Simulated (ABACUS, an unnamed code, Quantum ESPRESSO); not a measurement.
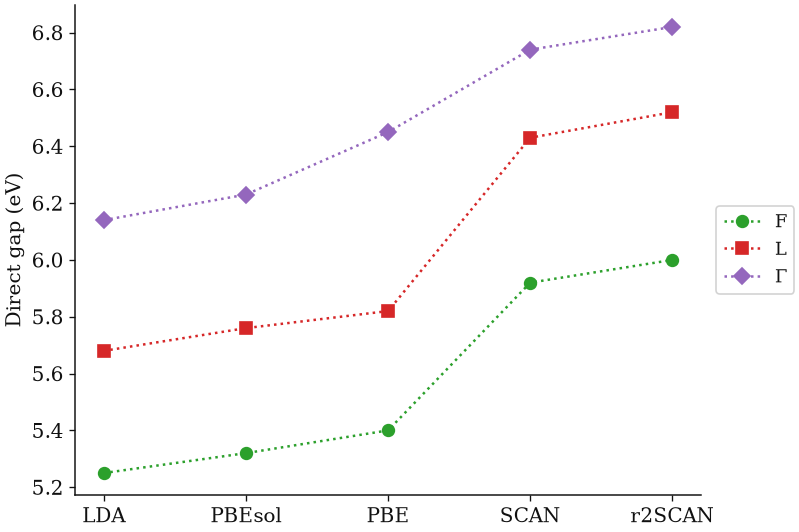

Direct gap at each named k point, by several methods on one cell of BN, space group R3m, 2 atoms in the primitive cell; a = 2.519 Å, c = 10.186 Å (hexagonal axes). All runs are without spin-orbit coupling and carry no moments. In reduced coordinates of the cell that was run, F is (0.5, 0.5, 0) and L is (0.5, 0, 0). The smallest gap is indirect or lies off these points.

How do the methods rank at F?

Answer. From low to high: LDA 5.25, PBEsol 5.32, PBE 5.40, SCAN 5.92, r2SCAN 6.00 eV. Too close to rank are SCAN against r2SCAN (different programs, potentials and cutoffs).

```
method           program  F (eV)  L (eV)  Γ (eV)
   LDA      unnamed LAPW    5.25    5.68    6.14
PBEsol      unnamed LAPW    5.32    5.76    6.23
   PBE      unnamed LAPW    5.40    5.82    6.45
  SCAN            ABACUS    5.92    6.43    6.74
r2SCAN  Quantum ESPRESSO    6.00    6.52    6.82
```

Settings. LDA: all-electron LAPW, 12×12×12 k mesh, Fermi-Dirac smearing of 0.05 eV (unnamed code). PBEsol: all-electron LAPW, 12×12×12 k mesh, Fermi-Dirac smearing of 0.05 eV (unnamed code). PBE: all-electron LAPW, 12×12×12 k mesh, Fermi-Dirac smearing of 0.05 eV (unnamed code). SCAN: SG15 ONCV 1.2 PBE, 8×8×8 k mesh, 1320 eV cutoff, Fermi-Dirac smearing of 0.05 eV (ABACUS). r2SCAN: SG15 PBE 1.2, 8×8×8 k mesh, 1197 eV cutoff, Fermi-Dirac smearing of 0.05 eV (Quantum ESPRESSO 7.5).

These are five of the 12 methods that were run on this cell. The runs come from different programs and meshes, which adds differences of its own. LDA, GGA and most meta-GGA functionals understate gaps. The usual form of BN is layered hexagonal. SCAN and r2SCAN: the potentials were made for another functional. Over all k points computed the smallest gap is 4.08 eV in LDA, 4.16 eV in PBEsol, 4.26 eV in PBE, 4.76 eV in SCAN and 4.86 eV in r2SCAN.

Wall-clock times with 2 atoms in the input: PBEsol single point in the unnamed code, 30 s on one thread; LDA single point in the unnamed code, 39 s on one thread; PBE single point in the unnamed code, 67 s on one thread. They ran on various AMD EPYC, Arm Neoverse and Intel Xeon processors. The times give a sense of scale, and aren't a controlled comparison. The hosts were shared, and the unnamed code was a development build.
